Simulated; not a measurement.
System: Rh.

Computed with an electronic-structure code: structures of one element relaxed from several starts, energies per atom over the lowest found; plane waves with PAW datasets, scalar-relativistic, 0 K, zero pressure, differences under 4 meV/atom not resolved, mostly without spin and no moment found where it was tried; k meshes differ from cell to cell, which blurs steps of a few meV. Level: PBE.

```csv
setting,value
wave cutoff,420 eV
```

The lowest cell of each common structure type is shown, the nine lowest types at most, among those that were run; symmetric cells are held by their symmetry and may be saddle points.

Describe the result: the energies of relaxed structures above the lowest found. The cases: omega; bcc; fcc; hcp; 9R (Sm type); simple hexagonal; dhcp; beta-tin; A15.

The lowest is fcc; among the types shown, next comes dhcp, from 19.4 meV/atom up. In rising order: fcc (0.0); dhcp (19.4); 9R (Sm type) (27.8); hcp (38.1); omega (227.3); A15 (302.2); bcc (355.3); simple hexagonal (494.9); beta-tin (547.1), in meV/atom.

```
       structure  energy above the lowest (meV/atom)  volume per atom (Å³)
           omega                               227.3                 14.43
             bcc                               355.3                 14.47
             fcc                                 0.0                 14.04
             hcp                                38.1                 14.10
    9R (Sm type)                                27.8                 14.08
simple hexagonal                               494.9                 15.32
            dhcp                                19.4                 14.07
        beta-tin                               547.1                 15.60
             A15                               302.2                 14.55
```

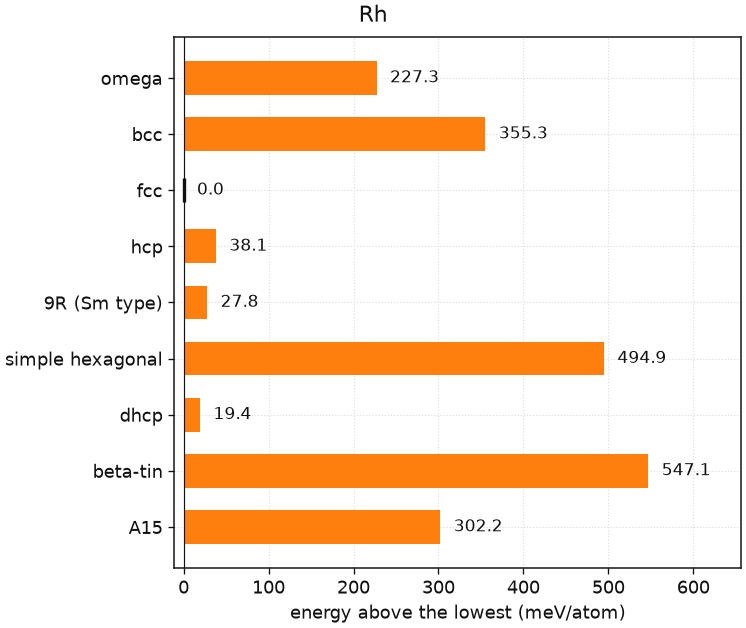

Keep in mind: the lowest cell of this level need not be the phase observed; 7 cells of other types, from 19 meV/atom up, lie in this range and aren't shown.

Run times: 23 timed runs behind this (PBE cell relaxation) took 6.7 s to 4.7 min of wall time each (median 66 s), on 1 to 4 threads of Arm Neoverse V1 (where recorded). Some hosts were shared with other jobs. The program was a development build.
